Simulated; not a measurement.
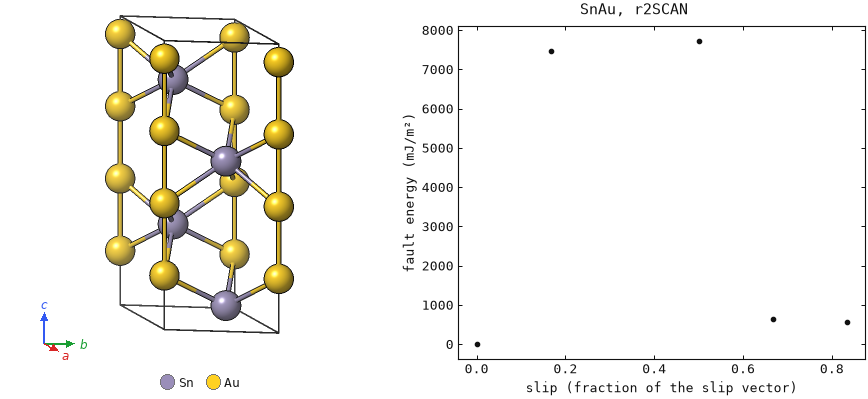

Plotted: fault energy against slip for SnAu, space group P6_3/mmc (No. 194). The cell is drawn beside the plot.

Cell as given: a = 4.355 Å, b = 4.355 Å, c = 11.214 Å, α = 90.00°, β = 90.00°, γ = 60.00°; 8 atoms.

How it was computed, with an electronic-structure code: rigid slide of a crystal across a plane by tilting cell vector c, one fault a cell, unrelaxed, by plane-wave density functional theory with PAW datasets, free energies less that of the undisturbed cell; scalar-relativistic. Level: r2SCAN, no spin polarisation.

- wave cutoff: 500 eV
- k mesh: 12×12×5
- occupations: Gaussian
- smearing width: 0.15 eV
- k shift: (0, 0, 0) (mesh steps)
- start: relaxed
- height of the cut: 0 (fraction of cell vector c)
- slip vector: (1, 1) (multiples of cell vectors a and b)

Give the values behind the plot as a table.

| slip (fraction of the slip vector) | fault energy (mJ/m²) |
| --- | --- |
| 0.0000 | 0.0 |
| 0.1667 | 7469.8 |
| 0.5000 | 7722.4 |
| 0.6667 | 652.3 |
| 0.8333 | 568.1 |

Keep in mind: atoms far too close at some points of the scan.

Time and hardware: 5 of the runs behind this (r2SCAN single point; inputs of 8 atoms) took 27 s to 2 min of wall time each (median 1.9 min), on 2 threads of Intel Xeon 6975P-C (Granite Rapids). The hosts were shared, so the times are rough. The program was a development build.
